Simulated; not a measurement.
The compound is Ta₂CS₂ (space group P-3m1, No. 164), taken as coordinates from a relaxation with DFT PBE, scalar-relativistic, plane waves, PAW.

```cif
data_structure
_symmetry_space_group_name_H-M 'P-3m1'
_symmetry_Int_Tables_number 164
_cell_length_a 3.2865
_cell_length_b 3.2865
_cell_length_c 9.5143
_cell_angle_alpha 90.000
_cell_angle_beta 90.000
_cell_angle_gamma 120.000
_cell_volume 89.00
loop_
_atom_site_label
_atom_site_type_symbol
_atom_site_symmetry_multiplicity
_atom_site_Wyckoff_symbol
_atom_site_fract_x
_atom_site_fract_y
_atom_site_fract_z
_atom_site_occupancy
Ta1 Ta 2 d 0.66667 0.33333 0.87534 1
C1 C 1 a 0.00000 0.00000 0.00000 1
S1 S 2 d 0.33333 0.66667 0.70474 1
```

Describe the stacking along c, with columns A (0, 0), B (1/3, 2/3), C (2/3, 1/3) of the hexagonal mesh.

C(A) – Ta(B) – S(C) – S(B) – Ta(C) (five layers in 9.51 Å).

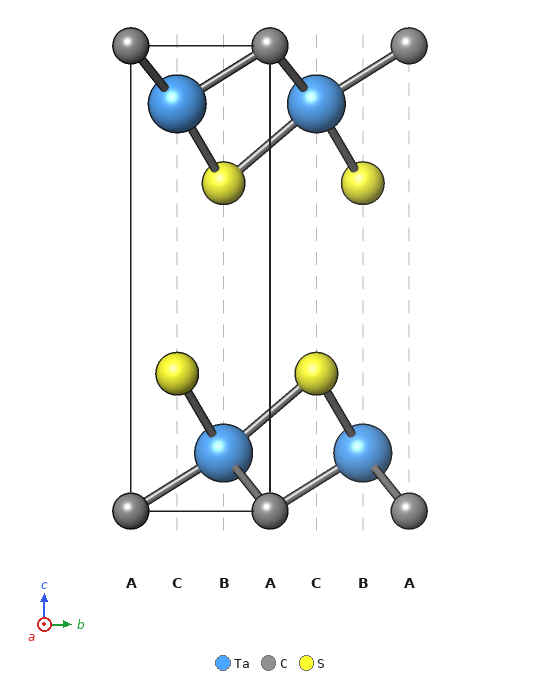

Projection along an edge of the hexagonal mesh, stacking direction c upwards. The dashed lines mark the three columns A (0, 0), B (1/3, 2/3) and C (2/3, 1/3). The sequence starts with the first layer at or above the cell's origin.

The PBE cell relaxation behind this (5 atoms in its input) needed 2 min of wall time on one thread of Arm Neoverse V1, with a peak memory of 0.48 GiB. The command was `dft run input.yaml --threads 1 --pin off --max-ram 2048MiB --backend cpu --events-out ev --progress --plain --runs-dir out`. The host was shared with other jobs. The program was a development build.
